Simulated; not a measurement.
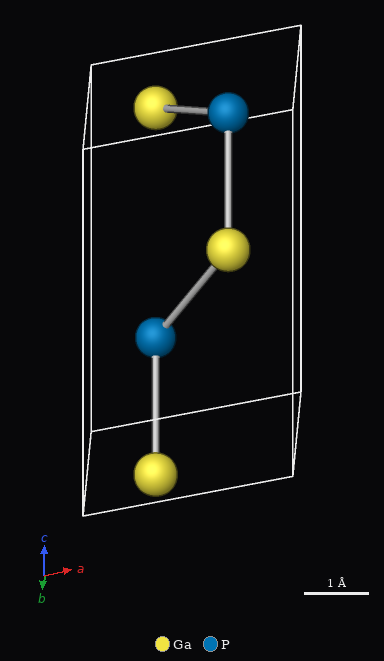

Phonons of solid GaP relaxed at 5 GPa, space group P6₃mc (No. 186), at the zone centre. A ball-and-stick model of the cell of the calculation, seen from a free direction.

Theory: DFT PBEsol, scalar-relativistic, plane waves, PAW. (plane-wave cutoff 420 eV; k-point mesh 12 × 12 × 6; occupations fixed; target pressure 5 GPa; no spin polarisation)

Frequencies are those without the non-analytic (LO–TO) term.

Question: Give the spectrum at this point.

Answer: The calculation's cell holds 4 atoms, so there are 9 optical modes, in 6 levels. The optical modes span 2E₂ + 2B₁ + A₁ + E₁. No level is unstable.

| level | symmetry | frequency (cm⁻¹) | activity |
| --- | --- | --- | --- |
| 1 | E₂ | 68 | Raman-active |
| 2 | B₁ | 239 | silent |
| 3 | E₂ | 375 | Raman-active |
| 4 | A₁ | 379 | infrared- and Raman-active |
| 5 | E₁ | 381 | infrared- and Raman-active |
| 6 | B₁ | 392 | silent |

The modes drawn as arrows (one member of each degenerate set):

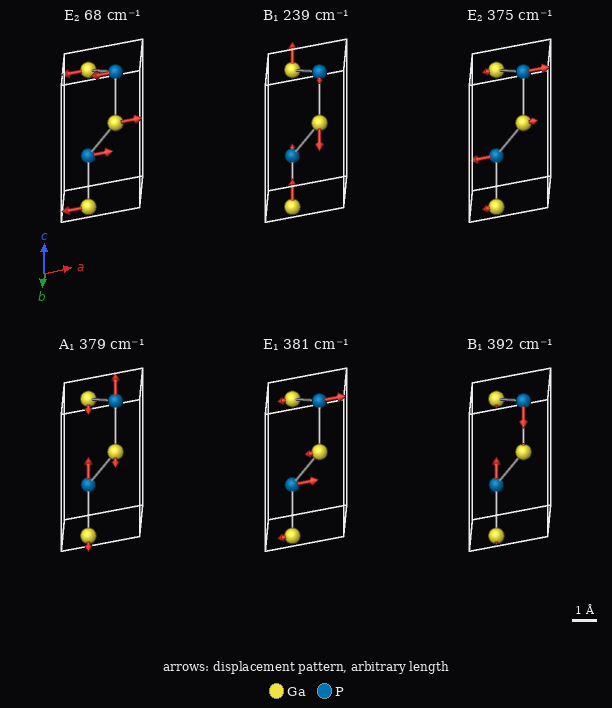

Time and hardware: the PBEsol phonon run behind this took 8.4 min (wall time) on one thread of Arm Neoverse V1, with a peak memory of 1.9 GiB. The command was `dft run input.yaml --threads 1 --pin off --max-ram 3072MiB --backend cpu --events-out ev --progress --plain --runs-dir out`. The host was shared, so the time is rough. The program was a development build.
